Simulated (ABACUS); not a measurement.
**Electronic-structure run of Al**

Al (1 atom in the cell), computed with Kohn-Sham DFT of a periodic cell, PBE, PseudoDojo NC SR 0.4.1 PBE standard, no spin polarisation (ABACUS 3.10.1).

The structure derives from an entry of the Crystallography Open Database. It belongs to a series of runs on one base structure; here: bands on the converged density.

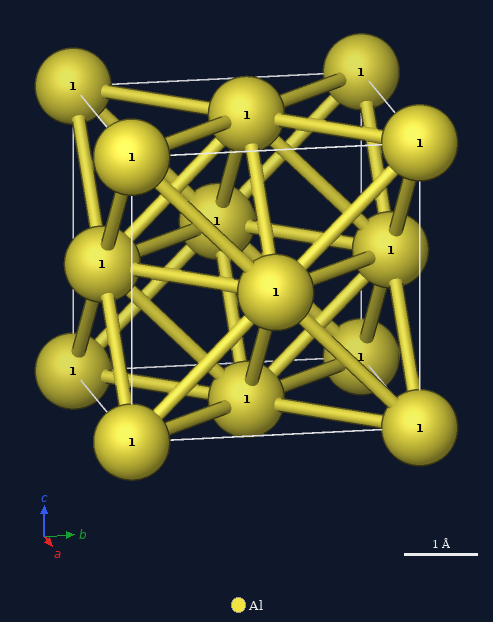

**Figure 1.** The structure as given in the input (ball-and-stick view of the cell 4 times as large as that of the calculation, set on its symmetry axes, seen slightly off an axis; atoms are numbered from 1 in the order of the input). Near neighbours in the crystal (not all of them lie inside the picture): Al has 12 Al at 2.86 Å.

Key numbers:

- outcome: converged
- space group (tolerance 0.01 Å): Fm-3m (225)
- electrons treated: 3
- Fermi energy of the self-consistent step: 8.006 eV
- hardware: 4 threads of Intel Xeon @ 2.50GHz (Skylake/Cascade Lake), 16 GiB of memory available, shared host
- wall time: 1.2 s (CPU time 4.6 s)
- peak memory: 0.36 GiB

Points of doubt noted for this run: home made orbitals.

Input:
```
INPUT_PARAMETERS
suffix              Al
calculation         nscf
basis_type          lcao
pseudo_dir          ./
orbital_dir         ./
symmetry            -1
dft_functional      pbe
ecutwfc             100.0
pseudo_rcut         10
nspin               1
nbands              12
ks_solver           genelpa
smearing_method     fd
smearing_sigma      0.00367493
scf_thr             1e-07
scf_nmax            100
mixing_type         broyden
mixing_beta         0.7
init_chg            file
out_band            1
```

File STRU:
```
ATOMIC_SPECIES
Al 26.9815 Al.upf

NUMERICAL_ORBITAL
Al_confined-atom_8au_3s3p2d1f.orb

LATTICE_CONSTANT
1.8897261246

LATTICE_VECTORS
0.0000000000 2.0248050000 2.0248050000
2.0248050000 0.0000000000 2.0248050000
2.0248050000 2.0248050000 0.0000000000

ATOMIC_POSITIONS
Direct

Al
0.0
1
0.0000000000 0.0000000000 0.0000000000 1 1 1
```

File KPT:
```
K_POINTS
12
Line
0.00000000 0.00000000 0.00000000 10 // G
0.50000000 0.00000000 0.50000000 10 // X
0.50000000 0.25000000 0.75000000 10 // W
0.37500000 0.37500000 0.75000000 10 // K
0.00000000 0.00000000 0.00000000 10 // G
0.50000000 0.50000000 0.50000000 10 // L
0.62500000 0.25000000 0.62500000 10 // U
0.50000000 0.25000000 0.75000000 10 // W
0.50000000 0.50000000 0.50000000 10 // L
0.37500000 0.37500000 0.75000000 1 // K
0.62500000 0.25000000 0.62500000 10 // U
0.50000000 0.00000000 0.50000000 1 // X
```

Launched with:
```bash
OMP_NUM_THREADS=1 mpirun -np 4 abacus > log
```

The program's output:
```
ABACUS v3.10.1

               Atomic-orbital Based Ab-initio Computation at UStc

 ------------------------------------------------------------------------------------

 READING GENERAL INFORMATION
                           global_out_dir = OUT.Al/
                           global_in_card = INPUT
                               pseudo_dir = ./
                              orbital_dir = ./
                                    DSIZE = 4
                                    GSIZE = 1

 READING UNITCELL INFORMATION
                                    ntype = 1
                  lattice constant (Bohr) = 1.88973
              lattice constant (Angstrom) = 1

 READING ATOM TYPE 1
                               atom label = Al
                      L=0, number of zeta = 3
                      L=1, number of zeta = 3
                      L=2, number of zeta = 2
                      L=3, number of zeta = 1
             number of atom for this type = 1

                        TOTAL ATOM NUMBER = 1
DIRECT COORDINATES
    atom                   x                   y                   z     mag                  vx                  vy                  vz
taud_Al1            0.0000000000        0.0000000000        0.0000000000  0.0000        0.0000000000        0.0000000000        0.0000000000

                          Volume (Bohr^3) = 112.041
                             Volume (A^3) = 16.6027

 Lattice vectors: (Cartesian coordinate: in unit of a_0)
                   +0            +2.02481            +2.02481
             +2.02481                  +0            +2.02481
             +2.02481            +2.02481                  +0
 Reciprocal vectors: (Cartesian coordinate: in unit of 2 pi/a_0)
            -0.246937           +0.246937           +0.246937
            +0.246937           -0.246937           +0.246937
            +0.246937           +0.246937           -0.246937
 The esolver type has been set to : ksdft_lcao

                PAO radial cut off (Bohr) = 10

 Read in pseudopotential file is Al.upf
                     pseudopotential type = NC
          exchange-correlation functional = PBE
                 nonlocal core correction = 1
                        valence electrons = 3
                                     lmax = 2
                           number of zeta = 2
                     number of projectors = 6
                           L of projector = 0
                           L of projector = 0
                           L of projector = 1
                           L of projector = 1
                           L of projector = 2
                           L of projector = 2
     initial pseudo atomic orbital number = 4

 SETUP THE ELECTRONS NUMBER
            electron number of element Al = 3
      total electron number of element Al = 3
            AUTOSET number of electrons:  = 3
                           occupied bands = 2
                                   NLOCAL = 29
                                   NBANDS = 12
                                   NBANDS = 12
                                   NLOCAL = 29

 SETUP THE PLANE WAVE BASIS
 energy cutoff for charge/potential (unit:Ry) = 400
            fft grid for charge/potential = [ 36, 36, 36 ]
                        fft grid division = [ 3, 3, 3 ]
        big fft grid for charge/potential = [ 12, 12, 12 ]
                                     nbxx = 432
                                     nrxx = 11664

 SETUP PLANE WAVES FOR CHARGE/POTENTIAL
                    number of plane waves = 15089
                         number of sticks = 805

 PARALLEL PW FOR CHARGE/POTENTIAL
     PROC   COLUMNS(POT)             PW
        1            202           3774
        2            201           3772
        3            201           3771
        4            201           3772
 --------------- sum -------------------
        4            805          15089
                            number of |g| = 198
                                  max |g| = 36.099
                                  min |g| = 0

----------- Double Check Mixing Parameters Begin ------------
mixing_type: broyden
mixing_beta: 0.7
mixing_gg0: 1
mixing_gg0_min: 0.1
mixing_ndim: 8
----------- Double Check Mixing Parameters End ------------

 SETUP K-POINTS
                                    nspin = 1
                                   nkstot = 102
K-POINTS DIRECT COORDINATES
 KPOINTS    DIRECT_X    DIRECT_Y    DIRECT_Z  WEIGHT
       1  0.00000000  0.00000000  0.00000000  1.0000
       2  0.05000000  0.00000000  0.05000000  1.0000
       3  0.10000000  0.00000000  0.10000000  1.0000
       4  0.15000000  0.00000000  0.15000000  1.0000
       5  0.20000000  0.00000000  0.20000000  1.0000
       6  0.25000000  0.00000000  0.25000000  1.0000
       7  0.30000000  0.00000000  0.30000000  1.0000
       8  0.35000000  0.00000000  0.35000000  1.0000
       9  0.40000000  0.00000000  0.40000000  1.0000
      10  0.45000000  0.00000000  0.45000000  1.0000
      11  0.50000000  0.00000000  0.50000000  1.0000
      12  0.50000000  0.02500000  0.52500000  1.0000
      13  0.50000000  0.05000000  0.55000000  1.0000
      14  0.50000000  0.07500000  0.57500000  1.0000
      15  0.50000000  0.10000000  0.60000000  1.0000
      16  0.50000000  0.12500000  0.62500000  1.0000
      17  0.50000000  0.15000000  0.65000000  1.0000
      18  0.50000000  0.17500000  0.67500000  1.0000
      19  0.50000000  0.20000000  0.70000000  1.0000
      20  0.50000000  0.22500000  0.72500000  1.0000
      21  0.50000000  0.25000000  0.75000000  1.0000
      22  0.48750000  0.26250000  0.75000000  1.0000
      23  0.47500000  0.27500000  0.75000000  1.0000
      24  0.46250000  0.28750000  0.75000000  1.0000
      25  0.45000000  0.30000000  0.75000000  1.0000
      26  0.43750000  0.31250000  0.75000000  1.0000
      27  0.42500000  0.32500000  0.75000000  1.0000
      28  0.41250000  0.33750000  0.75000000  1.0000
      29  0.40000000  0.35000000  0.75000000  1.0000
      30  0.38750000  0.36250000  0.75000000  1.0000
[... 72 further k points ...]

           k-point number in this process = 102
       minimum distributed K point number = 102

[... K-POINTS CARTESIAN COORDINATES: 102 rows ...]

[... K-POINTS DIRECT COORDINATES: 102 rows ...]

 SETUP PLANE WAVES FOR WAVE FUNCTIONS
     energy cutoff for wavefunc (unit:Ry) = 100
              fft grid for wave functions = [ 36, 36, 36 ]
                    number of plane waves = 2445
                         number of sticks = 241

 PARALLEL PW FOR WAVE FUNCTIONS
     PROC   COLUMNS(POT)             PW
        1             60            611
        2             61            613
        3             60            611
        4             60            610
 --------------- sum -------------------
        4            241           2445

 SET NONLOCAL PSEUDOPOTENTIAL PROJECTORS
 max number of nonlocal projetors among all species is 6

 -------------------------------------------
 NONSELF-CONSISTENT
 -------------------------------------------

 SETUP SEARCHING RADIUS FOR PROGRAM TO SEARCH ADJACENT ATOMS
                  longest orb rcut (Bohr) = 8
   longest nonlocal projector rcut (Bohr) = 1.78
                     search radius (Bohr) = 19.6
              searching radius is (Bohr)) = 19.6
         searching radius unit is (Bohr)) = 1.89
                         PeriodicBoundary = 1
                        Radius(unit:lat0) = 10.4
                                   glayer = [ 6, 6, 6 ]
                             glayer_minus = [ 5, 5, 5 ]

Find the coordinate range of the input atom(unit:lat0).
                                  min_tau = [ -20.2, -20.2, -20.2 ]
                                  max_tau = [ 20.2, 20.2, 20.2 ]
                                BoxNumber = [ 11, 11, 11 ]

 SETUP EXTENDED REAL SPACE GRID FOR GRID INTEGRATION
                          real space grid = [ 36, 36, 36 ]
                 big cell numbers in grid = [ 12, 12, 12 ]
             meshcell numbers in big cell = [ 3, 3, 3 ]
                        extended fft grid = [ 22, 22, 22 ]
                dimension of extened grid = [ 57, 57, 57 ]
                            UnitCellTotal = 125
              Atom number in sub-FFT-grid = 1
    Local orbitals number in sub-FFT-grid = 29
                                ParaV.nnr = 56025
                                 init_chg = file
 try to read charge from file
 Read in the charge density: OUT.Al//Al-CHARGE-DENSITY.restart

 LCAO ALGORITHM --------------- ION=   1  ELEC=   1--------------------------------
[... levels at 102 k points of this process ...]

 Density error is 0.00000000000
----------------------------------------------------------
     Energy           Rydberg                 eV
----------------------------------------------------------
 E_KohnSham     -4.4821635199        -60.9829632384
 E_KS(sigma->0) -4.4817900500        -60.9778819199
 E_Harris       -4.4821635199        -60.9829632384
 E_band         0.9154032635         12.4547003515
 E_one_elec     3.0665302620         41.7222846531
 E_Hartree      0.0069631529         0.0947385557
 E_xc           -2.1628251466        -29.4267457719
 E_Ewald        -5.3920848484        -73.3630780382
 E_entropy(-TS) -0.0007469398        -0.0101626371
 E_descf        0.0000000000         0.0000000000
 E_exx          0.0000000000         0.0000000000
 E_Fermi        0.4948434760         6.7326908914
----------------------------------------------------------

 charge density convergence is achieved
 final etot is -60.982963238 eV
 EFERMI = 6.7326908914 eV

 STATE ENERGY(eV) AND OCCUPATIONS    NSPIN == 1
 1/102 kpoint (Cartesian) = 0.0000 0.0000 0.0000 (481 pws)
       1       -3.22474      0.0196078
       2        20.4637        0.00000
       3        20.4637        0.00000
       4        20.4637        0.00000
       5        21.8709        0.00000
       6        21.8709        0.00000
       7        21.8709        0.00000
       8        24.3462        0.00000
       9        27.1948        0.00000
      10        27.1948        0.00000
      11        32.5023        0.00000
      12        32.5023        0.00000

 2/102 kpoint (Cartesian) = 0.0000 0.024694 0.0000 (477 pws)
       1       -3.13529      0.0196078
       2        19.5587        0.00000
       3        19.5587        0.00000
       4        19.8370        0.00000
       5        21.6593        0.00000
       6        22.9089        0.00000
       7        22.9089        0.00000
       8        25.1544        0.00000
       9        26.1029        0.00000
      10        27.2775        0.00000
      11        32.6071        0.00000
      12        32.6071        0.00000

 3/102 kpoint (Cartesian) = 0.0000 0.049387 0.0000 (477 pws)
       1       -2.86605      0.0196078
       2        18.3236        0.00000
       3        18.3236        0.00000
       4        18.6488        0.00000
       5        21.0974        0.00000
       6        23.7789        0.00000
       7        24.5340        0.00000
       8        24.5340        0.00000
       9        26.8878        0.00000
      10        27.5247        0.00000
      11        32.6724        0.00000
      12        32.9268        0.00000

 4/102 kpoint (Cartesian) = 0.0000 0.074081 0.0000 (477 pws)
       1       -2.41702      0.0196078
       2        17.1908        0.00000
       3        17.1908        0.00000
       4        17.4382        0.00000
       5        20.3471        0.00000
       6        21.1867        0.00000
       7        26.2797        0.00000
       8        26.2797        0.00000
       9        27.9342        0.00000
      10        29.0094        0.00000
      11        32.8459        0.00000
      12        33.4838        0.00000

 5/102 kpoint (Cartesian) = 0.0000 0.098775 0.0000 (484 pws)
       1       -1.78996      0.0196078
       2        16.1987    1.18002e-84
       3        16.1987    1.18002e-84
       4        16.3423    6.67056e-86
       5        18.6029        0.00000
       6        19.5733        0.00000
       7        28.0395        0.00000
       8        28.0395        0.00000
       9        28.5016        0.00000
      10        31.3861        0.00000
      11        33.5133        0.00000
      12        34.3347        0.00000

 6/102 kpoint (Cartesian) = 0.0000 0.12347 0.0000 (489 pws)
       1      -0.987554      0.0196078
       2        15.3563    2.44924e-77
       3        15.3563    2.44924e-77
       4        15.4021    9.79309e-78
       5        16.1288    4.77811e-84
       6        18.8215        0.00000
       7        29.2178        0.00000
       8        29.7081        0.00000
       9        29.7081        0.00000
      10        33.9808        0.00000
      11        34.5996        0.00000
      12        35.5686        0.00000

[... levels at 96 further k points ...]

 --------------------------------------------
 !FINAL_ETOT_IS -60.98296323842843 eV
 --------------------------------------------

 Output bands in file: OUT.Al/BANDS_1.dat
```

Standard output:
```
ABACUS v3.10.1

               Atomic-orbital Based Ab-initio Computation at UStc

 UNIFORM GRID DIM        : 36 * 36 * 36
 UNIFORM GRID DIM(BIG)   : 12 * 12 * 12
 ---------------------------------------------------------
 ---------------------------------------------------------
 SPIN    KPOINTS         PROCESSORS  THREADS     NBASE
 1       102             4           4           29
 ---------------------------------------------------------
 Use Systematically Improvable Atomic bases
 ---------------------------------------------------------
 ELEMENT ORBITALS        NBASE       NATOM       XC
 Al      3s3p2d1f-8au    29          1
 ---------------------------------------------------------
 Initial plane wave basis and FFT box
 ---------------------------------------------------------
 -------------------------------------------
 NONSELF-CONSISTENT :
 -------------------------------------------
 START CHARGE      : file
 ITER       ETOT/eV          EDIFF/eV         DRHO     TIME/s
 GE1     -6.09829632e+01   0.00000000e+00   0.0000e+00   0.78
```
